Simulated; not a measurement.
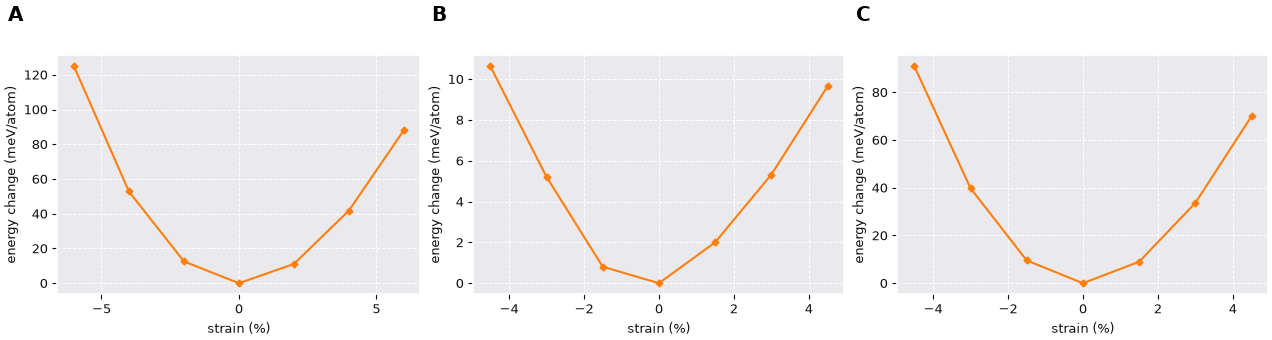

Each panel shows the energy change against strain for one of these solids: NbRh, Pmma (No. 51), 15.4 Å³/atom, strain kind biaxial ab; TiGeSb, P4/nmm (No. 129), 18.3 Å³/atom, strain kind biaxial ab; TiNi, Pm-3m (No. 221), 13.1 Å³/atom, strain kind biaxial ab.

Computed with an electronic-structure code: energy, stress and cell of a relaxed crystal along a series of strains, atoms and what the cell freedom names relaxed within the symmetry; stress is positive in compression; plane waves with PAW datasets, Γ-centred k mesh; energies extrapolated to zero smearing. Level: PBEsol, no spin polarisation.

### Match the panels to the solids.

A is TiGeSb (energy change from 0 meV/atom to 125 meV/atom); B is TiNi (energy change from 0.00 meV/atom to 10.63 meV/atom); C is NbRh (energy change from 0.00 meV/atom to 90.90 meV/atom).

For NbRh, limits of the calculation: given cell holds a small stress on this mesh.

For TiNi, limits of the calculation: given cell holds a small stress on this mesh; no spin polarisation, a magnetic state may lie lower; stress is not monotonic along the series.

Wall-clock times with 2 to 6 atoms in the input: PBEsol single point (3 runs), 4 to 44 s each; PBEsol cell relaxation (18 runs), 67 s to 6.2 min each. They ran on one thread of Arm Neoverse V1 or Arm Neoverse V2. This isn't a like-for-like benchmark. The hosts were shared, so the times are rough. The program was a development build.
